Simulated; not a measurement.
The cell below is AlP in space group F-43m. The cell is taken from the end point of a relaxation with DFT PBE, scalar-relativistic, plane waves, PAW.

```xyz
8
Lattice="5.5068 0.0000 0.0000 0.0000 5.5068 0.0000 0.0000 0.0000 5.5068" Properties=species:S:1:pos:R:3 pbc="T T T"
Al    0.0000    0.0000    0.0000
P     1.3767    1.3767    1.3767
Al    0.0000    2.7534    2.7534
P     1.3767    4.1301    4.1301
Al    2.7534    0.0000    2.7534
P     4.1301    1.3767    4.1301
Al    2.7534    2.7534    0.0000
P     4.1301    4.1301    1.3767
```

Hard-sphere model; covalent radii (Cordero): Al 1.21 Å, P 1.07 Å.

Find the largest hole by geometry, and further ones that a grid search gives (radius above 0.15 Å; smaller ones may be missed, and maxima closer than 0.25 Å are merged).

Answer.
| hole | site | x, y, z | radius (Å) | nearest atoms | shape |
| --- | --- | --- | --- | --- | --- |
| V1 | 4b | 0.000, 0.000, 0.500 | 1.31 | 4 P (then 6 Al) | tetrahedral |
| V2 | 4d | 0.250, 0.750, 0.250 | 1.17 | 4 Al | tetrahedral |

Nearest atoms are those whose sphere lies within 0.15 Å of the hole's sphere; in brackets, those within 0.5 Å. The largest sphere that fits anywhere has a diameter of 2.63 Å; the largest that can travel through the crystal, about 2.1 Å.

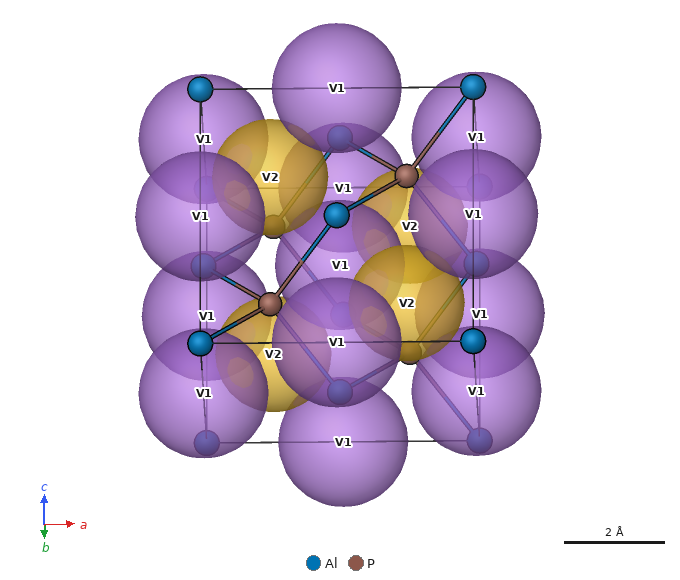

Translucent spheres (V1, V2) fill the 2 holes listed first by a grid search for holes with a radius above 0.15 Å (the largest is sure; smaller ones may be missed, and maxima closer than 0.25 Å are merged) at their true size; atoms are drawn smaller than their model radii. View from a free direction.

A run of the PBE cell relaxation behind this (2 atoms in its input) took 6.6 s on one thread of Arm Neoverse V1. The command was `dft run input.yaml --threads 1 --pin off --max-ram 2560MiB --backend cpu --events-out ev --progress --plain --runs-dir out`. The host was shared with other jobs. The program was a development build.
